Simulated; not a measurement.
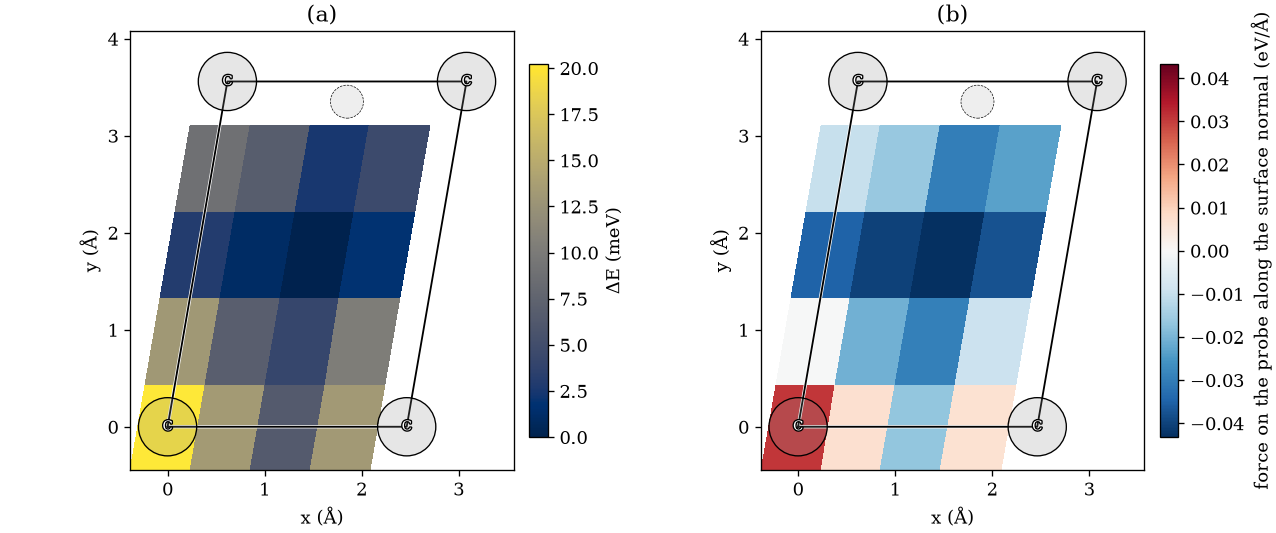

CO on a C(111) slab cut from the Fmmm phase, its upper half relaxed before the scan (12 atoms of substrate and one adsorbate in a 2 × 1 cell). 
- CO (O end down) is moved over the surface cell at a fixed height above a rigid substrate; the origin of the map has the adsorbate above C11; the height is held at 3.10 Å.
- Places are given modulo a cell vector. The map is drawn in real space over the plane of the surface.
- The scan uses a 4 × 4 grid.
- Places are given in fractions of the 1 × 1 surface cell.
- Energies: meV, counted from the lowest grid point.
- At a fixed height the lowest place need not be the adsorption site.
- Level of theory: DFT PBE+D3(BJ), scalar-relativistic, plane waves, PAW. Settings: cutoff 420 eV, k-mesh 6×8×1, gaussian smearing 0.05 eV, no spin polarisation.

Panel (a) is the energy; panel (b) is the computed force on the probe along the surface normal, in eV/Å.

The picture shows one coloured cell a grid point, labelled circles for the atoms of the top layer and small ones for the second layer, the outline of one cell of the plane.

> How does the force on the probe along the surface normal vary over the map, and what is it at the lowest grid point?

It runs from −0.04 eV/Å at the trough between two rows of top atoms, (2/4, 2/4) of the cell vectors to 0.03 eV/Å at the top site over a surface C atom, (0/4, 0/4) of the cell vectors. At the lowest grid point, the trough between two rows of top atoms, (2/4, 2/4) of the cell vectors, it is −0.04 eV/Å.

| second ↓, first → | 0/4 | 1/4 | 2/4 | 3/4 |
| --- | --- | --- | --- | --- |
| 3/4 | −0.01 | −0.02 | −0.03 | −0.02 |
| 2/4 | −0.04 | −0.04 | −0.04 | −0.04 |
| 1/4 | 0.00 | −0.02 | −0.03 | −0.01 |
| 0/4 | 0.03 | 0.01 | −0.02 | 0.01 |

PAW datasets: the set soft_1.

Cost: the run behind this (14 atoms in its input) took 15 min (wall time) on one thread of Arm Neoverse V2. Command: `dft run input.yaml --threads 1 --pin off --max-ram 3072MiB --backend cpu --events-out ev --progress --plain --runs-dir out`. The host was shared, and the program was a development build.
